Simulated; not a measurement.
AlN

The calculation's input:

```
crystal:
  lattice:
    - [0.1135295273, 2.2422081634, 2.2422081634]
    - [2.2422081634, 0.1135295273, 2.2422081634]
    - [2.2422081634, 2.2422081634, 0.1135295273]
  atoms:
    - { symbol: Al, position: [0.0, 0.0, 0.0] }
    - { symbol: "N", position: [0.75, 0.75, 0.75] }
basis:
  ecutwfc: 500
kpoints:
  mp_grid: { grid: [10, 10, 10] }
hamiltonian:
  xc: r2scan
scf:
  occupations: { method: gaussian, width: 0.05 }
output:
  forces: true
  stress: true
  eigenvalues: true
  write_density: true
  write_potential: true
  elf: true
  volumetric_format: npy
```

Command:

```sh
dft run input.yaml --threads 1 --pin off --max-ram 2560MiB --backend cpu --events-out ev --progress --plain --runs-dir out
```

Below, planes, directions and counts refer to the conventional cell (a = 3.01 Å, b = 3.01 Å, c = 7.96 Å, α = 90.00°, β = 90.00°, γ = 120.00°).

Space group R3m; a cell that goes back to a database of computed crystals (as listed there, or changed since), not necessarily the ambient phase; not relaxed (largest force 0.5 eV/Å).

Computed with DFT r2SCAN, scalar-relativistic, plane waves, PAW.

Core electrons are frozen (PAW), and the valence fields are smoothed inside the atomic spheres.

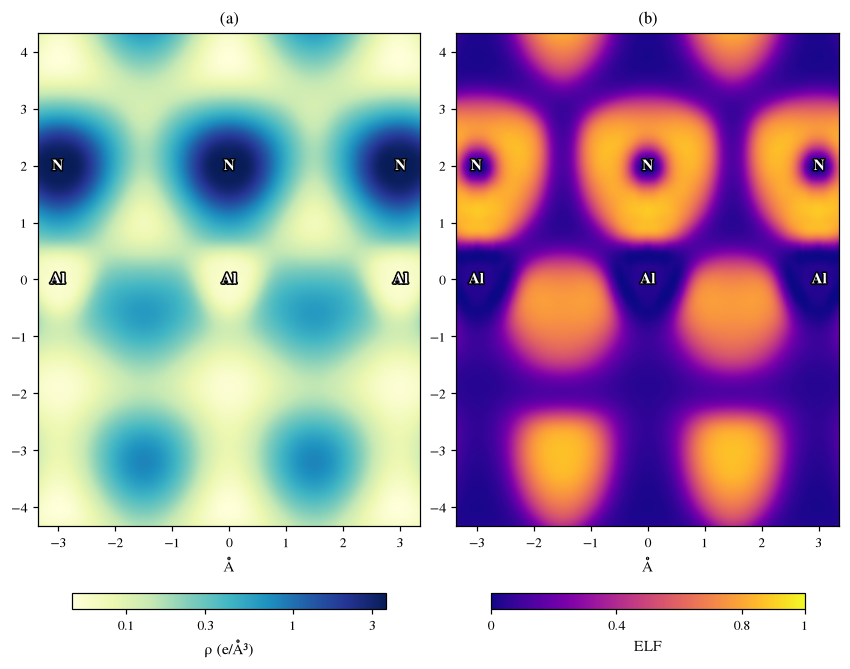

Figure 1. (a) valence electron density; (b) electron localisation function on the (100) plane of the conventional cell.

Q: What does the map show?

A:
- Atoms in the plane: Al and N.
- Atoms just off the plane (Al, 0.9 Å away and N, 0.9 Å away) can leave unmarked features too.
- Al–N (1.99 Å): ρ at the midpoint is about 0.58 e/Å³; the ELF peaks at about 0.90 in the valence shell of N, 0.8 Å from its nucleus, and is about 0.85 at the midpoint.
- Between the atoms the lowest density in this plane is 0.05 e/Å³.

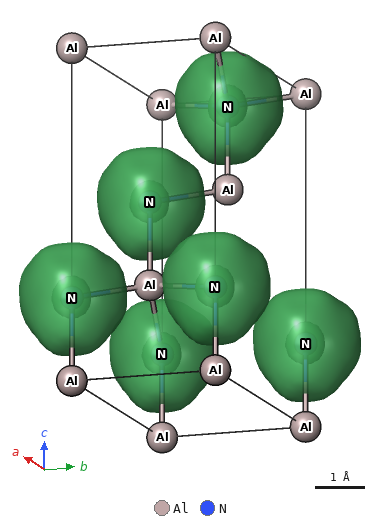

Figure 2. Isosurface of the electron localisation function at 0.65 (green), seen at an oblique angle. Core shells and regions of very low density are left out. Sticks mark near contacts.

Q: Where are the electrons localised?

A: The ELF exceeds this value in three regions on N in which the atom's valence shell and bonds are merged, counted in one cell of 6 atoms. Regions shared between cells count once. Along the contacts the grid gives the following. Al–N (1.86 Å): the ELF peaks at about 0.90 in the valence shell of N, 0.7 Å from its nucleus, and is about 0.85 at the midpoint.

Q: Does the calculation give a band gap?

A: It is gapped, with a Kohn–Sham gap of 3.7 eV on the k-point mesh (the band edges may lie off the mesh, which would make the gap smaller).

Time and hardware: the r2SCAN single point behind this (2 atoms in its input) needed 5.4 s on one thread of Arm Neoverse V2, with a peak memory of 0.36 GiB. The host was shared, so the time is rough. The program was a development build.
